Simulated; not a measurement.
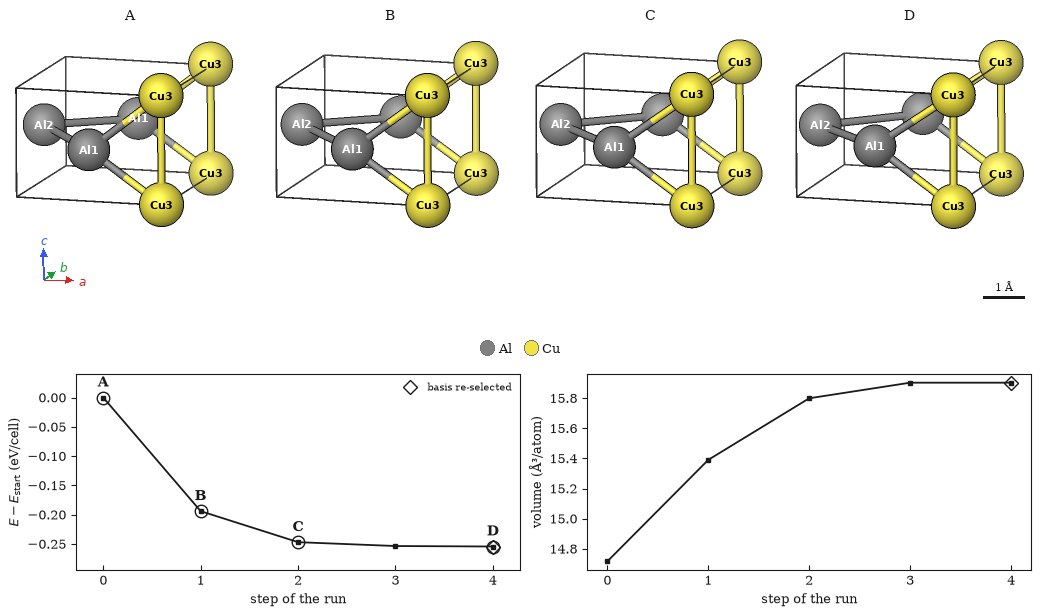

Frames of a relaxation of crystalline Al₂Cu (set up in P1), marked on the history of the run. The picture is a ball-and-stick view of the cell of the calculation, seen slightly off an axis.

Case: all atoms moved at random, sigma 0.05 Å for each component, cell strained at random, sigma 0.06; relaxed back.

Theory: DFT r2SCAN, scalar-relativistic, plane waves, PAW. (plane-wave cutoff 500 eV; k-point mesh 8 × 8 × 12; occupations gaussian; smearing width 0.15 eV; no spin polarisation; cell and atoms relaxed; force threshold 0.01 eV/Å; at most 80 steps)

**What happens along the run?**

Al2 moves most relative to the cell: 0.10 Å along [−1 0 −1]. Largest moves by element: Al 0.10 Å, Cu 0.06 Å. The drawn cell changes as follows: a 3.827 → 4.096 Å (+7.0 %), b 4.143 → 4.096 Å (−1.1 %), c 2.785 → 2.843 Å (+2.1 %), α 91.0° → 90.0°, γ 89.1° → 90.0°; the volume changes by +8.1 %. Near-neighbour distances that change, for instance: Al1–Cu3 2.286 → 2.493 Å, Al1–Cu3 (another image) 2.332 → 2.493 Å, Al1–Al2 2.739 → 2.896 Å, Al1–Al2 (another image) 2.768 → 2.896 Å. The space group (tolerance 0.01 Å) goes from P1 (No. 1) to P4/mmm (No. 123). Over 3 accepted moves (4 points after the start) the energy falls by 0.254 eV per cell of the calculation. Largest force component: 0.59 eV/Å at the start, 0.0013 eV/Å at the end. The pressure goes from 10.33 to −0.01 GPa. At 1 point the geometry stayed and the basis and grid were re-selected for the new cell (energy shift of 0.8 meV per cell of the calculation at most each time). Cost: 88 s on 2 threads of Intel(R) Xeon(R) 6975P-C (Granite Rapids), on a shared host, peak memory 0.83 GiB. Energy changes below include the shifts from bases selected anew. From step 0 to 1: Al2 moves most (0.05 Å), volume +4.6 %, energy −0.194 eV per cell of the calculation. From step 1 to 2: Al2 moves most (0.04 Å), volume +2.7 %, energy −52.9 meV per cell of the calculation. From step 2 to 4: Al1 moves most (0.03 Å), volume +0.7 %, energy −7.4 meV per cell of the calculation.

```csv
step,"E − E(0), meV/atom","largest force component, eV/Å","pressure, GPa","volume, Å³/atom",note
0,0.00,0.5850,10.33,14.717,
1,-64.66,0.3704,3.85,15.390,
2,-82.31,0.1729,0.68,15.799,
3,-84.50,0.0012,-0.03,15.903,
4,-84.77,0.0013,-0.01,15.903,"same geometry, new basis"
```
